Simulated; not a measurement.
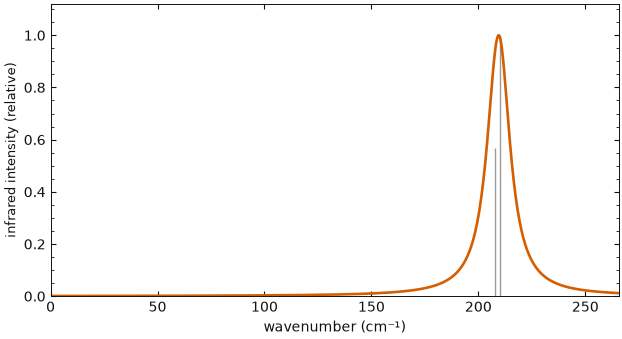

The figure shows the infrared spectrum of the zone-centre phonons for ZnSe, space group P6_3mc (No. 186). Lines are broadened by Lorentzians of 12 cm⁻¹ full width; the spectrum is scaled to its strongest line. These are zero-field (TO) frequencies; inactive modes don't show.

Structure:
```yaml
crystal:
  lattice:
    - [3.97745, 0.00000, 0.00000]
    - [-1.98873, 3.44458, 0.00000]
    - [0.00000, 0.00000, 6.53100]
  atoms:
    - { symbol: Zn, position: [0.33333, 0.66667, 0.00551] }
    - { symbol: Zn, position: [0.66667, 0.33333, 0.50551] }
    - { symbol: Se, position: [0.33333, 0.66667, 0.37949] }
    - { symbol: Se, position: [0.66667, 0.33333, 0.87949] }
```

Computed with an electronic-structure code: perturbation theory at the zone centre of a relaxed insulator, optical modes (intensities summed over a level), dielectric tensors and Born charges, a negative frequency is imaginary, spin-unpolarised plane waves. Level: PBEsol.

```tsv
setting	value
periodic directions	3
potentials	PAW
wave cutoff	420 eV
k mesh	6×6×4
```

### Which are the strongest infrared lines?

The strongest infrared line is at 210.3 cm⁻¹, followed by 207.8 (57 % of it).

Note: response not fully shown to be converged on the k mesh.

The computed values:

```json
{"frequency (cm⁻¹)": "51.3", "degeneracy": "2", "infrared ((debye/Å)²/amu)": "0"}
{"frequency (cm⁻¹)": "169.9", "degeneracy": "1", "infrared ((debye/Å)²/amu)": "0"}
{"frequency (cm⁻¹)": "206.3", "degeneracy": "2", "infrared ((debye/Å)²/amu)": "0"}
{"frequency (cm⁻¹)": "207.8", "degeneracy": "1", "infrared ((debye/Å)²/amu)": "5.5"}
{"frequency (cm⁻¹)": "210.3", "degeneracy": "2", "infrared ((debye/Å)²/amu)": "9.69"}
{"frequency (cm⁻¹)": "213.8", "degeneracy": "1", "infrared ((debye/Å)²/amu)": "0"}
```

The PBEsol phonon run behind this took 4.3 min (wall time) on 2 threads of Arm Neoverse N1. Command: `dft run input.yaml --threads 2 --pin off --max-ram 2211MiB --backend cpu --events-out ev --progress --plain --runs-dir out`. The host was shared, and the program was a development build.
